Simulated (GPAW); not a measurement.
System: zincblende SiC, space group F-43m, 2 atoms in the primitive cell.

```cif
data_structure
_symmetry_space_group_name_H-M 'F-43m'
_symmetry_Int_Tables_number 216
_cell_length_a 4.3580
_cell_length_b 4.3580
_cell_length_c 4.3580
_cell_angle_alpha 90.000
_cell_angle_beta 90.000
_cell_angle_gamma 90.000
_cell_volume 82.77
loop_
_atom_site_label
_atom_site_type_symbol
_atom_site_symmetry_multiplicity
_atom_site_Wyckoff_symbol
_atom_site_fract_x
_atom_site_fract_y
_atom_site_fract_z
_atom_site_occupancy
Si1 Si 4 a 0.00000 0.00000 0.00000 1
C1 C 4 c 0.25000 0.25000 0.25000 1
```

Level of theory: LDA, PAW data sets generated in the run's folder for this functional, no spin polarisation, no spin-orbit coupling, 10×10×10 k mesh, 800 eV cutoff, Fermi-Dirac smearing of 0.05 eV; code GPAW 26.7.0.

What does the calculation give for the electronic structure? The path is Γ–X–W–K–Γ–L–U–W–L–K|U–X.

The bands leave a gap. The gap along this path is 1.31 eV and indirect, from the valence-band top at Γ to the conduction-band bottom at X; the smallest direct gap is 4.51 eV, at X. Three bands meet at the valence-band top at Γ: it is triply degenerate (spin aside). The direct gaps are 4.51 eV at X, 5.64 eV at K and 6.45 eV at L.

LDA, GGA and most meta-GGA functionals understate gaps. The cell is at −3 GPa in this functional.

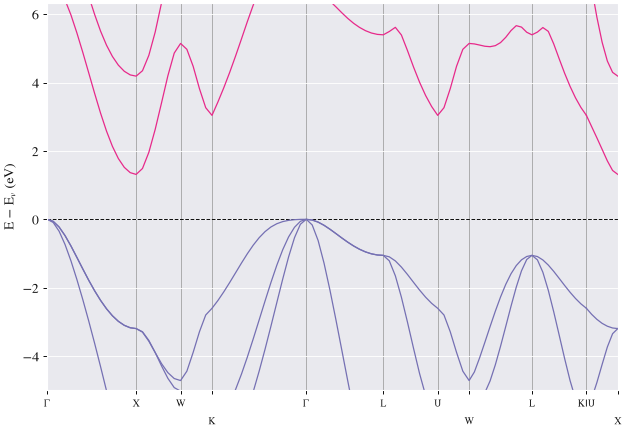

Band structure. Energies are counted from the top of the valence band.

Cost: the LDA band structure behind this (2 atoms in its input) took 25 s (wall time) on one thread of Intel Xeon Platinum 8488C (Sapphire Rapids). The host was shared with other jobs.
